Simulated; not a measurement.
Geometry relaxation of AgAu (part 2 of 2)

Continued. System: AgAu (C2, 6 atoms in the cell). Method: DFT PBE, scalar-relativistic, plane waves, PAW, no spin polarisation; cutoff 420 eV, 8×8×8 k-mesh, Gaussian smearing of 0.1 eV. The structure derives from a Materials Project entry. It belongs to a series of runs on one base structure; here: 3 of 6 Ag sites taken by Au, cell and atoms relaxed.

Geometry of the input (Å; fractional positions):
```
-2.0764  2.0764  -4.1528
2.0764  4.1528  -2.0764
2.0764  -2.0764  -4.1528
Au 0.8333  0.3333  0.5000
Ag 0.5000  0.0000  0.5000
Ag 0.1667  0.6667  0.5000
Au 0.6667  0.6667  -0.0000
Au 0.3333  0.3333  0.0000
Ag 0.0000  0.0000  0.0000
```

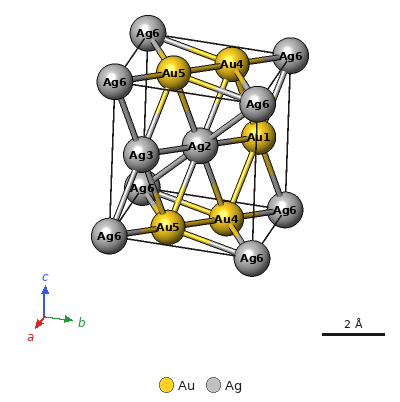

Figure 1. The geometry at step 2 of the log (ball-and-stick view of the reduced cell, seen at an oblique angle; atoms are numbered from 1 in the order of the input).

What the program printed, continued:
```
relax step   4: F+E_penalty+E_count = -62219.97079225 eV  Δ(F+E_penalty+E_count) = +1.037e-4 eV  max|allowed force component| = 3.758e-3 eV/Å  Δτ_max = 0.0000 Å  P = +0.019 GPa  Ω = 107.142 Å³  stress off target by 7.84e-2 GPa  SCF on the basis re-selected at this cell (its energy is not comparable with the rows above)  (5 SCF iters)
basis re-selected at this cell: Δ(F+E_penalty+E_count) = +1.037e-4 eV, ΔP = +0.000 GPa vs the last step (what re-selecting the basis moved, of the pressure what is left beyond the Pulay correction that the steps carried, after the strain that the cell walked since its last selection, with what the two solves' SCF thresholds leave and, on support functions, any second-order correction that the steps lacked; it is no measure of the basis error at this ecutwfc). This SCF's stress stands 7.84e-2 GPa from its target on what of the cell is left free (relax.cell.stress_tol is 1.50e-1 GPa) and its largest allowed force component is 3.76e-3 eV/Å (relax.f_tol is 1.50e-2 eV/Å): within both
SCF converged after 5 iterations
Free energy (F): -62219.970792 eV
Harris-Foulkes:  -62219.970792 eV  (|F-HF|=5.82e-11)
Internal energy: -62219.964989 eV  (E = F + TS)
E sigma→0 (E₀):  -62219.967891 eV
Entropy (-TS):   -0.005803 eV (-0.967 meV/atom)
Fermi energy:    17.818622 eV
--- Per-component energies (eV) ---
  E_band       = -1433.721229
  E_kinetic    = 3393.566733
  E_local      = -12118.409465  (includes V_loc(G=0)·N_el)
  E_nonlocal   = 462.970642
  E_hartree    = 5338.273643
  E_xc         = -1237.436813
  E_vxc        = -1528.736890  (∫ρ·V_xc dr)
  E_paw        = -40826.402840  (= ΣΔE_a)
  E_vpaw       = -2319.664735  (= ΣTr[D̂ρ^β])
  E_aug_tail   = 0.005347  (compensation charges beyond the density's cutoff)
  E_ewald      = -17232.532236
  E_smearing   = -0.005803  (= −TS)
  E_closure    = -0.000000  (closes the sum)
  Σ components = -62219.970792   (vs F -62219.970792, Δ=0.00e0)
--- Forces (eV/Å), atoms counted from 1 ---
  atom   1  Au     0.00166170     0.00166170     0.00000000
  atom   2  Ag    -0.00078899    -0.00078899     0.00000000
  atom   3  Ag     0.00052636     0.00052636     0.00000000
  atom   4  Au    -0.00375826    -0.00375826     0.00000000
  atom   5  Au     0.00291161     0.00291161    -0.00000000
  atom   6  Ag    -0.00055143    -0.00055143     0.00000000
  max |Σ_I F_I| component: 9.86e-7 eV/Å
--- Stress (GPa, compression-positive) ---
       -0.008991      -0.007303      -0.011305
       -0.007303      -0.008991       0.011305
       -0.011305       0.011305       0.075193
  P = ⅓ Tr σ = 0.0191 GPa (0.191 kbar)
--- Band table (eV; the first three rows and the last of 150) ---
  k-point 0: bands = ["-87.4441", "-87.4395", "-87.4246", "-73.9484", "-73.9398", "-73.9331", "-38.9467", "-38.9170", "-38.9055", "-38.9037", "-38.8850", "-38.8561", "-38.8465", "-38.8463", "-38.8360", "-37.4747", "-37.4563", "-37.4395", "-37.4327", "-37.4135", "-37.4036", "-37.4032", "-37.3944", "-37.3885", "9.3443", "11.3916", "12.1527", "12.2998", "12.5399", "12.5719", "12.6012", "12.6212", "12.8686", "12.9029", "13.2507", "13.2669", "13.2721", "13.3065", "13.3260", "13.3376", "13.4085", "13.5098", "13.6402", "14.1674", "14.1686", "14.4066", "14.4458", "14.5885", "14.7658", "14.8321", "15.0196", "15.3361", "15.4117", "15.4384", "15.7534", "17.3261", "20.1006", "20.5862", "20.6918", "21.3626", "21.7678", "21.9457", "22.1869", "23.4539", "24.0894", "24.8287", "24.8543", "27.4583", "27.5957"]
  k-point 1: bands = ["-87.4440", "-87.4396", "-87.4246", "-73.9483", "-73.9398", "-73.9332", "-38.9432", "-38.9172", "-38.9049", "-38.9035", "-38.8850", "-38.8573", "-38.8490", "-38.8449", "-38.8376", "-37.4725", "-37.4562", "-37.4394", "-37.4322", "-37.4138", "-37.4035", "-37.4032", "-37.3951", "-37.3907", "9.4670", "11.4032", "12.2160", "12.3473", "12.3719", "12.4036", "12.7554", "12.7752", "12.8400", "12.8591", "13.2766", "13.2830", "13.2950", "13.3205", "13.3487", "13.3675", "13.4443", "13.4959", "13.5506", "14.1430", "14.2043", "14.4028", "14.4088", "14.5907", "14.6840", "14.9357", "15.0350", "15.3174", "15.3538", "15.4336", "15.6578", "16.5095", "20.3622", "20.5968", "20.8140", "21.3756", "21.9475", "22.4272", "22.7720", "22.8705", "23.3821", "25.5565", "25.7090", "26.4868", "26.7437"]
  k-point 2: bands = ["-87.4437", "-87.4398", "-87.4246", "-73.9480", "-73.9397", "-73.9335", "-38.9336", "-38.9175", "-38.9034", "-38.9026", "-38.8851", "-38.8619", "-38.8537", "-38.8449", "-38.8394", "-37.4668", "-37.4561", "-37.4386", "-37.4308", "-37.4150", "-37.4038", "-37.4032", "-37.3989", "-37.3943", "9.8195", "11.4147", "12.2345", "12.2714", "12.4016", "12.4962", "12.7125", "12.7285", "12.8422", "12.8704", "13.2048", "13.3098", "13.3219", "13.3714", "13.3899", "13.4662", "13.4717", "13.5467", "13.5562", "14.1447", "14.2446", "14.3713", "14.3990", "14.5878", "14.6296", "14.8658", "15.0384", "15.1083", "15.1961", "15.3123", "15.4492", "15.5409", "20.2178", "20.7637", "21.1543", "21.3310", "21.9778", "22.4264", "23.2755", "23.4381", "24.1382", "25.1479", "25.6457", "26.7968", "27.0362"]
  k-point 149: bands = ["-87.4431", "-87.4402", "-87.4248", "-73.9461", "-73.9420", "-73.9333", "-38.9252", "-38.9076", "-38.9034", "-38.8940", "-38.8863", "-38.8764", "-38.8633", "-38.8471", "-38.8376", "-37.4626", "-37.4428", "-37.4401", "-37.4293", "-37.4186", "-37.4137", "-37.4091", "-37.4003", "-37.3925", "11.1424", "11.6990", "11.9634", "12.0923", "12.1464", "12.1728", "12.5194", "12.5804", "12.5947", "13.1147", "13.1869", "13.2388", "13.2658", "13.3520", "13.5397", "13.5915", "13.6660", "13.7888", "13.8149", "13.8863", "13.9720", "14.2631", "14.4799", "14.5608", "14.6638", "14.7795", "15.0624", "15.1230", "15.3062", "15.4032", "15.5538", "16.0235", "16.2961", "17.3384", "21.6419", "22.4153", "22.5970", "22.9125", "24.4813", "25.1461", "25.4935", "26.1395", "26.6117", "28.0354", "29.1774"]
--- Relaxed structure (3 steps of the walk, 3 accepted, 1 SCFs on fresh bases) ---
  F+E_penalty+E_count = -62219.97079225 eV   max|allowed force component| = 3.758e-3 eV/Å   (the final SCF, on the basis selected at the relaxed cell)
  cell:  # Å, volume = 107.1422 Å³
    - [-2.072373248124608, 2.072373248124608, -4.157862512861327]
    - [2.069249039697357, 4.141622287821965, -2.0789312564306637]
    - [2.075176536729187, -2.075176536729187, -4.160665801465906]
  atoms:
    - { symbol: Au, position: [0.8334190459398915, 0.33316190812021684, 0.5] }
    - { symbol: Ag, position: [0.5001157166040376, -0.00023143320807525816, 0.5] }
    - { symbol: Ag, position: [0.16654264001237884, 0.6669147199752424, 0.5] }
    - { symbol: Au, position: [0.6661863084274715, 0.6676273831450571, 0.0] }
    - { symbol: Au, position: [0.3337923182695133, 0.3324153634609733, 8.326672684688674e-17] }
    - { symbol: Ag, position: [-5.6029253292818504e-5, 0.00011205850658563701, 1.563276564934905e-20] }
```

Trajectory as extended XYZ (Å, eV, eV/Å), 4 frames, from step=1 to step=4:
```
6
Lattice="-2.0764 2.0764 -4.1528 2.0764 4.1528 -2.0764 2.0764 -2.0764 -4.1528" Properties=species:S:1:pos:R:3:forces:R:3 step=1 energy=-62219.97009 pressure_GPa=-0.28
Au    0.0000    2.0764   -6.2292   -0.0035  -0.0035   0.0000
Ag    0.0000    0.0000   -4.1528   -0.0049  -0.0049   0.0000
Ag    2.0764    2.0764   -4.1528    0.0088   0.0088   0.0000
Au    0.0000    4.1528   -4.1528    0.0177   0.0177   0.0000
Au    0.0000    2.0764   -2.0764   -0.0192  -0.0192   0.0000
Ag    0.0000    0.0000    0.0000    0.0011   0.0011   0.0000
6
Lattice="-2.0699 2.0699 -4.1533 2.0651 4.1350 -2.0766 2.0732 -2.0732 -4.1566" Properties=species:S:1:pos:R:3:forces:R:3 step=2 energy=-62219.97038 pressure_GPa=0.46
Au   -0.0005    2.0661   -6.2315    0.0032   0.0032   0.0000
Ag    0.0005   -0.0029   -4.1549    0.0033   0.0033   0.0000
Ag    2.0702    2.0669   -4.1549   -0.0064  -0.0064   0.0000
Au    0.0009    4.1408   -4.1533   -0.0141  -0.0141   0.0000
Au   -0.0063    2.0636   -2.0766    0.0159   0.0159   0.0000
Ag    0.0003    0.0003    0.0000   -0.0021  -0.0021   0.0000
6
Lattice="-2.0724 2.0724 -4.1579 2.0692 4.1416 -2.0789 2.0752 -2.0752 -4.1607" Properties=species:S:1:pos:R:3:forces:R:3 step=3 energy=-62219.97090 pressure_GPa=0.02
Au   -0.0002    2.0694   -6.2382    0.0016   0.0016   0.0000
Ag    0.0007   -0.0021   -4.1593   -0.0008  -0.0008   0.0000
Ag    2.0725    2.0697   -4.1593    0.0004   0.0004   0.0000
Au    0.0009    4.1456   -4.1579   -0.0036  -0.0036   0.0000
Au   -0.0039    2.0685   -2.0789    0.0028   0.0028   0.0000
Ag    0.0003    0.0003    0.0000   -0.0005  -0.0005   0.0000
6
Lattice="-2.0724 2.0724 -4.1579 2.0692 4.1416 -2.0789 2.0752 -2.0752 -4.1607" Properties=species:S:1:pos:R:3:forces:R:3 step=4 energy=-62219.97079 pressure_GPa=0.02
Au   -0.0002    2.0694   -6.2382    0.0017   0.0017   0.0000
Ag    0.0007   -0.0021   -4.1593   -0.0008  -0.0008   0.0000
Ag    2.0725    2.0697   -4.1593    0.0005   0.0005   0.0000
Au    0.0009    4.1456   -4.1579   -0.0038  -0.0038   0.0000
Au   -0.0039    2.0685   -2.0789    0.0029   0.0029   0.0000
Ag    0.0003    0.0003    0.0000   -0.0006  -0.0006   0.0000
```

Key numbers:

- outcome: converged
- space group (tolerance 0.01 Å): C2 (5)
- electrons treated: 114
- free energy: −62219.9708 eV
- Fermi energy: 17.819 eV
- gap on the k-point mesh: none (metallic)
- pressure: 0.02 GPa
- final volume: 107.14 Å³
- largest force (length of the vector) at the end: 0.005 eV/Å
- final cell: a = 5.087 Å, b = 5.075 Å, c = 5.092 Å, α = 80.31°, β = 70.38°, γ = 59.92°
- hardware: 1 thread of Arm Neoverse V2, 256 GiB of memory available, shared host
- wall time: 7.7 min
- peak memory: 0.94 GiB

Remarks:

Spin–orbit coupling is left out, which matters for Au.
